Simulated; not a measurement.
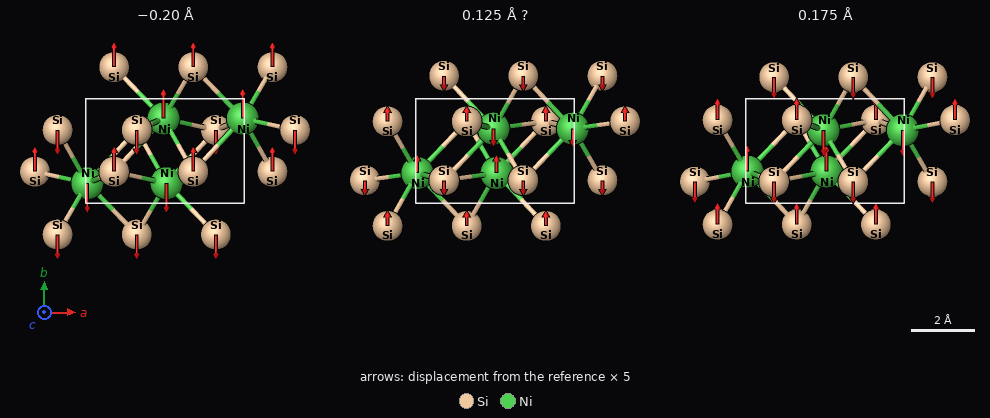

Crystalline SiNi (Pnma): a normal mode at the zone centre is frozen in with the cell fixed, the amplitude being the largest displacement of an atom. Style: ball-and-stick. Shown: the cell of the calculation, along the c axis. Red arrows: displacements from the reference.

Theory: DFT PBEsol, scalar-relativistic, plane waves, PAW. (plane-wave cutoff 420 eV; k-point mesh 8 × 12 × 8; occupations gaussian; smearing width 0.15 eV; no spin polarisation). Energies (free energies at the smearing named) are counted from the relaxed crystal.

| largest displacement (Å) | E − E(ref) (meV/cell) |
| --- | --- |
| −0.200 | 568 |
| −0.100 | 142 |
| 0.000 | 0 |
| 0.025 | 9 |
| 0.050 | 35 |
| 0.075 | 80 |
| 0.125 | ? |
| 0.150 | 319 |
| 0.175 | 435 |

**Estimate the missing energy from the other rows, and compare with the calculation.**

A straight line between the two neighbours gives 239 meV/cell. A cubic through the four nearest rows (0.050, 0.075, 0.150, 0.175) gives, with Lagrange weights, (−0.2000)(35) + (0.5000)(80) + (1.0000)(319) + (−0.3000)(435) = 222 meV/cell. The calculation gives 222 meV/cell, so the cubic is right to the digits shown and the straight line 17 meV/cell too high, as the curve bends upwards here.

The whole profile:

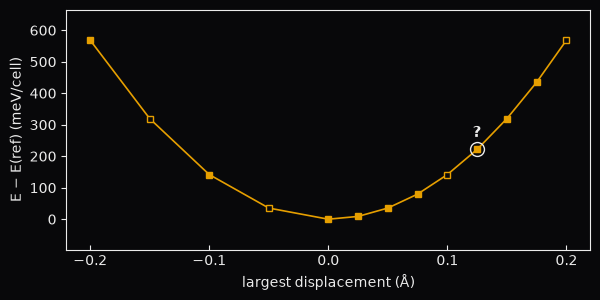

Limits of the set-up: an element that often carries a moment was run without spin polarisation.

Wall time of the runs, where recorded: PBEsol single point (9 runs, 8 atoms), 22 to 44 s each; PBEsol phonon run, 6.6 min. They ran on 2 threads of Intel Xeon Platinum 8259CL (Skylake/Cascade Lake) or Intel Xeon Platinum 8375C (Ice Lake). Launch command: `dft run input.yaml --threads 2 --pin off --max-ram 5120MiB --backend cpu --events-out ev --progress --plain --runs-dir out`. This isn't a like-for-like benchmark. The hosts were shared, so the times are rough. The program was a development build.
